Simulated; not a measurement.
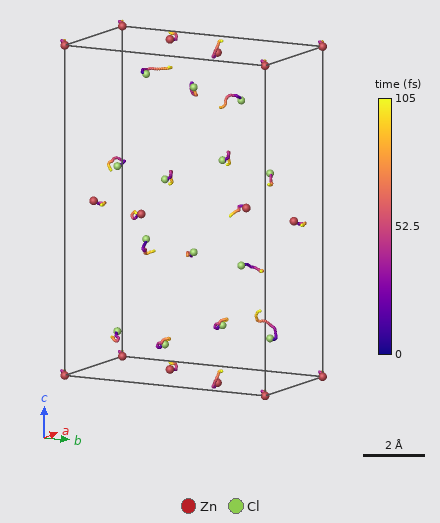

A Born-Oppenheimer molecular dynamics run of an 18-atom cell of ZnCl2 (set up in P4_2/nmc), 105 fs long. Dots mark each atom's position at evenly spaced times, coloured by time; spheres stand at the starting positions. Seen from a free direction in the simulation cell.

All numbers below come from an electronic-structure code, DFT PBE+D3(BJ), scalar-relativistic, plane waves, PAW. Settings: plane-wave cutoff 420 eV; k-point mesh 2 × 2 × 1; Fermi-Dirac smearing 0.224 eV; volume 1.1 times that of the reference crystal; Langevin thermostat (NVT); set temperature 2600 K; time step 3 fs; friction 0.05 per fs.

> Describe the motion.

In the second half of the run the atoms are, in the root-mean-square, this far from where they began (common drift taken out): Cl 0.48 Å, Zn 0.40 Å. The run lasts only 105 fs, too short to tell vibration from diffusion. Over the second half the temperature averages 2618 K (spread ±363 K). The potential energy is still drifting at the end, so the run hasn't reached equilibrium. The potential energy in the second half lies on average 277 meV per atom above the first frame. The mean pressure there is −1.4 GPa.

Timing: the PBE+D3(BJ) dynamics run behind this (18 atoms in its input) needed 1.7 min (wall time) on 4 threads (processor not recorded). The command was `dft run input.yaml --threads 4 --pin off --max-ram 5120MiB --backend cpu --events-out ev --progress --plain --runs-dir out`. The program was a development build.
